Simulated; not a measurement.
System: GaSe, space group R3m (No. 160).

The cell holds 4 atoms.

Calculation: volume and cell lengths of one structure relaxed by several density functionals; plane waves with PAW datasets, Γ-centred k mesh. All runs: no spin polarisation.

- occupations: Gaussian
- smearing width: 0.02 eV

The space group named is that of the starting cell.

What does the calculation give for the volume by functional? The cases: PBEsol; PBE+D3(BJ).

PBE+D3(BJ) gives 24.448 Å³/atom, PBEsol 24.816 Å³/atom. The gap on the k mesh, in eV, is 1.024 for PBEsol and 0.809 for PBE+D3(BJ).

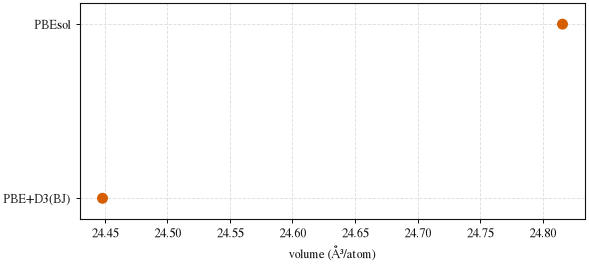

Time and hardware: of two of the runs behind this, the shorter took 2 min of wall time and the longer 6.9 min, on one thread of Arm Neoverse V2 or Intel Xeon at 2.7 GHz. Shared hosts; development build.
